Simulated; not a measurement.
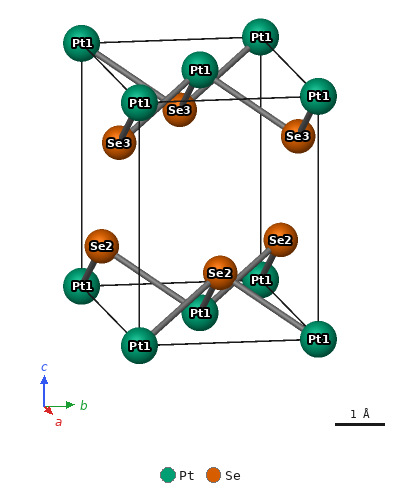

The input geometry of run A (ball-and-stick view of the cell 2 times as large as that of the calculation, set on its symmetry axes, seen slightly off an axis; atoms are numbered from 1 in the order of the input). Near neighbours in the crystal (not all of them lie inside the picture): Pt has 6 Se at 2.45 to 2.59 Å; Se has 3 Pt at 2.45 to 2.59 Å.

## Mending a single-point calculation on PtSe₂

System: PtSe₂ (C2/m, 3 atoms in the cell, total charge +0.5).
Method of run A: DFT, PBE, dispersion d3bj, plane waves, PAW, no spin polarisation.

The structure derives from an entry of the Crystallography Open Database. Some settings of this run were made unusual or wrong on purpose. Text and figures count atoms from 1; the logs count them from 0 in places.

**Input file, run A**
```yaml
crystal:
  lattice:
    - [3.7240006046, 0.0, 0.0]
    - [-1.8620003023, 3.2250791273, 0.0]
    - [0.0, 0.0, 5.062]
  atoms:
    - { symbol: Pt, position: [0.0, 0.0, 0.0] }
    - { symbol: Se, position: [0.3496120037, 0.6992240074, 0.25] }
    - { symbol: Se, position: [0.6503879963, 0.3007759926, 0.75] }
basis:
  ecutwfc: 420
kpoints:
  mp_grid: { grid: [12, 12, 10] }
hamiltonian:
  xc: pbe
  dispersion: d3bj
scf:
  occupations: { method: gaussian, width: 0.15 }
  max_iter: 50
output:
  forces: true
  eigenvalues: true
  stress: true
total_charge: 0.5
```

Command:
```bash
dft run input.yaml --threads 2 --pin off --max-ram 5120MiB --backend cpu --events-out ev --progress --plain --runs-dir out
```

Hardware: 2 threads of Arm Neoverse V2, 24 GiB of memory available, shared host.

**Output, shortened to warnings, some set-up lines, iterations and results (run A)**
```
Basis set: ecut = 420 eV, 1205 PW (Γ), exchange–correlation on 50×50×72 points (8 copies of the dense FFT grid, shifted against one another)
Symmetry: 4 space group operations
k-points: 398 of 1440
Initial density: superposition of atomic densities (neutral atoms scaled as one to the charged cell's electrons: chi_scale 0, normalization atom), corrected by the library's trained network
[...]
SCF iter   1: F=—  HF=-23470.440773 eV  |F-HF|=—  |Δ(HF+E_count)|=         —  Δρ=4.29e-2  dr2=1.52e0  ethr=1.77e-3  ⟨swp⟩=5.1  Hψ=45777  notcnv=0
SCF iter   2: F=—  HF=-23470.506423 eV  |F-HF|=—  |Δ(HF+E_count)|=   6.57e-2  Δρ=5.09e-2  dr2=2.72e0  ethr=1.77e-3  ⟨swp⟩=3.0  Hψ=28253  notcnv=0  defer=385
SCF iter   3: F=—  HF=-23470.009828 eV  |F-HF|=—  |Δ(HF+E_count)|=   4.97e-1  Δρ=3.32e-3  dr2=2.84e-3  ethr=1.77e-3  ⟨swp⟩=2.4  Hψ=22154  notcnv=0  defer=391
SCF iter   4: F=—  HF=-23470.008955 eV  |F-HF|=—  |Δ(HF+E_count)|=   8.73e-4  Δρ=9.06e-4  dr2=7.50e-4  ethr=5.73e-6  ⟨swp⟩=2.0  Hψ=22126  notcnv=0  defer=391
SCF iter   5: F=—  HF=-23470.008702 eV  |F-HF|=—  |Δ(HF+E_count)|=   2.54e-4  Δρ=1.85e-4  dr2=2.37e-5  ethr=1.51e-6  ⟨swp⟩=2.0  Hψ=19546  notcnv=0  defer=391
SCF iter   6: F=—  HF=-23470.008680 eV  |F-HF|=—  |Δ(HF+E_count)|=   2.15e-5  Δρ=4.32e-5  dr2=9.96e-7  ethr=4.78e-8  ⟨swp⟩=2.4  Hψ=18056  notcnv=0  defer=391
SCF iter   7: F=—  HF=-23470.008681 eV  |F-HF|=—  |Δ(HF+E_count)|=   4.07e-7  Δρ=1.24e-5  dr2=1.17e-7  ethr=2.02e-10  ⟨swp⟩=9.9  Hψ=57802  notcnv=0
SCF iter   8: F=-23470.008681 eV  HF=-23470.008681 eV  |F-HF|=4.26e-10  |Δ(HF+E_count)|=   2.49e-8  Δρ=2.43e-6  dr2=2.28e-9  ethr=2.02e-10  ⟨swp⟩=5.0  Hψ=45743  notcnv=0
SCF 1 converged in 8 iterations: F = -23470.008681 eV  dr2 = 2.28e-9
SCF converged after 8 iterations
Free energy (F): -23470.008681 eV
Harris-Foulkes:  -23470.008681 eV  (|F-HF|=4.26e-10)
Internal energy: -23469.999363 eV  (E = F + TS)
E sigma→0 (E₀):  -23470.004022 eV
Entropy (-TS):   -0.009318 eV (-3.106 meV/atom)
Fermi energy:    12.412153 eV
--- Per-component energies (eV) ---
  E_band       = -972.615319
  E_kinetic    = 865.770446
  E_local      = -6795.602775  (includes V_loc(G=0)·N_el)
  E_nonlocal   = -990.095518
  E_hartree    = 3147.726515
  E_xc         = -465.082796
  E_vxc        = -492.675776  (∫ρ·V_xc dr)
  E_paw        = -13278.797308  (= ΣΔE_a)
  E_vpaw       = 144.535744  (= ΣTr[D̂ρ^β])
  E_aug_tail   = -0.000975  (compensation charges beyond the density's cutoff)
  E_ewald      = -5952.485638
  E_disp       = -1.431314  (pairwise vdW)
  E_smearing   = -0.009318  (= −TS)
  E_closure    = 0.000000  (closes the sum)
  E_deformation_potential = 9.052426  (in the stress; not in F)
  Σ components = -23470.008681   (vs F -23470.008681, Δ=0.00e0)
--- Forces (eV/Å), atoms counted from 1 ---
  atom   1  Pt    -0.00000000     0.00000000     0.00000000
  atom   2  Se    -0.00000000    -0.71283097     0.57697627
  atom   3  Se     0.00000000     0.71283097    -0.57697627
  max |Σ_I F_I| component: 6.31e-30 eV/Å
--- Stress (GPa, compression-positive) ---
        5.454159      -0.000000      -0.000000
       -0.000000      -1.587603      -5.280057
       -0.000000      -5.280057      -0.115526
  P = ⅓ Tr σ = 1.2503 GPa (12.503 kbar)
```

What should be changed in this input?

A setting was made wrong on purpose: a charge that the system can't hold (`total_charge`). So large a charge makes the cell unphysical, and its energy depends on the uniform background. The program still converged; that alone doesn't make its numbers results for the intended system.

A run of the same system that converges differs from this input as follows (lines with − go, lines with + come):
```diff
-  max_iter: 50
-total_charge: 0.5
```

**Output, shortened to warnings, some set-up lines, iterations and results (run B)**
```
Basis set: ecut = 420 eV, 1205 PW (Γ), exchange–correlation on 50×50×72 points (8 copies of the dense FFT grid, shifted against one another)
Symmetry: 4 space group operations
k-points: 398 of 1440
Initial density: superposition of atomic densities (neutral atoms: chi_scale 0, normalization atom), corrected by the library's trained network
[...]
SCF iter   1: F=—  HF=-23463.593582 eV  |F-HF|=—  |Δ(HF+E_count)|=         —  Δρ=2.75e-3  dr2=3.27e-3  ethr=1.77e-3  ⟨swp⟩=5.1  Hψ=45289  notcnv=0
SCF iter   2: F=—  HF=-23463.595598 eV  |F-HF|=—  |Δ(HF+E_count)|=   2.02e-3  Δρ=1.47e-3  dr2=1.75e-3  ethr=6.54e-6  ⟨swp⟩=2.0  Hψ=23907  notcnv=0
SCF iter   3: F=—  HF=-23463.595194 eV  |F-HF|=—  |Δ(HF+E_count)|=   4.04e-4  Δρ=3.56e-4  dr2=7.92e-5  ethr=3.50e-6  ⟨swp⟩=2.0  Hψ=15343  notcnv=0
SCF iter   4: F=—  HF=-23463.595162 eV  |F-HF|=—  |Δ(HF+E_count)|=   3.19e-5  Δρ=4.58e-5  dr2=8.48e-7  ethr=1.58e-7  ⟨swp⟩=2.0  Hψ=20373  notcnv=0
SCF iter   5: F=—  HF=-23463.595163 eV  |F-HF|=—  |Δ(HF+E_count)|=   1.03e-6  Δρ=1.11e-5  dr2=1.35e-7  ethr=1.70e-9  ⟨swp⟩=3.0  Hψ=21095  notcnv=0
SCF iter   6: F=-23463.595163 eV  HF=-23463.595163 eV  |F-HF|=3.88e-9  |Δ(HF+E_count)|=   1.18e-8  Δρ=3.39e-6  dr2=6.67e-9  ethr=2.00e-10  ⟨swp⟩=6.2  Hψ=50006  notcnv=0
SCF 1 converged in 6 iterations: F = -23463.595163 eV  dr2 = 6.67e-9
SCF converged after 6 iterations
Free energy (F): -23463.595163 eV
Harris-Foulkes:  -23463.595163 eV  (|F-HF|=3.88e-9)
Internal energy: -23463.587544 eV  (E = F + TS)
E sigma→0 (E₀):  -23463.591354 eV
Entropy (-TS):   -0.007619 eV (-2.540 meV/atom)
Fermi energy:    13.304235 eV
--- Per-component energies (eV) ---
  E_band       = -958.610621
  E_kinetic    = 876.758718
  E_local      = -6802.551741  (includes V_loc(G=0)·N_el)
  E_nonlocal   = -990.398828
  E_hartree    = 3155.999204
  E_xc         = -471.485863
  E_vxc        = -500.994594  (∫ρ·V_xc dr)
  E_paw        = -13277.991110  (= ΣΔE_a)
  E_vpaw       = 146.576559  (= ΣTr[D̂ρ^β])
  E_aug_tail   = -0.000973  (compensation charges beyond the density's cutoff)
  E_ewald      = -5952.485638
  E_disp       = -1.431314  (pairwise vdW)
  E_smearing   = -0.007619  (= −TS)
  E_closure    = 0.000000  (closes the sum)
  Σ components = -23463.595163   (vs F -23463.595163, Δ=0.00e0)
--- Forces (eV/Å), atoms counted from 1 ---
  atom   1  Pt    -0.00000000     0.00000000     0.00000000
  atom   2  Se    -0.00000000    -0.83803600     0.76983248
  atom   3  Se     0.00000000     0.83803600    -0.76983248
  max |Σ_I F_I| component: 1.58e-30 eV/Å
--- Stress (GPa, compression-positive) ---
        7.792244      -0.000000      -0.000000
       -0.000000       2.252119      -4.981379
       -0.000000      -4.981379       2.963465
  P = ⅓ Tr σ = 4.3359 GPa (43.359 kbar)
```

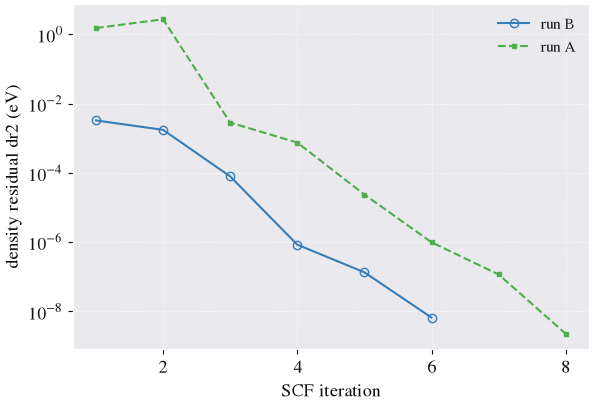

Convergence of the two runs: density residual dr2 against the SCF iteration. Run B takes 6 iterations in all, and run A takes 8.

**The two runs side by side**

```tsv
quantity	run A	run B
outcome	converged	converged
free energy per atom (eV)	−7823.3362	−7821.1984
energy per atom, smearing taken to zero (eV)	−7823.3347	−7821.1971
gap on the mesh (eV)	0.00	0.00
pressure (GPa)	1.25	4.34
largest force (eV/Å)	0.917	1.138
SCF iterations	8	6
irreducible k-points	398	398
plane waves at Γ	1205	1205
wall time (shared host)	17 s	13 s
```

The total energies belong to different systems, so their difference says nothing on which is more stable or more accurate. The pressure goes from 1.25 to 4.34 GPa. The largest force goes from 0.917 to 1.138 eV/Å. A charged cell is computed with a uniform neutralising background, so its energy and pressure depend on the cell and aren't those of a real crystal. The SCF takes 6 iterations against 8.

Notes on run B: Spin–orbit coupling is left out, which matters for Pt.
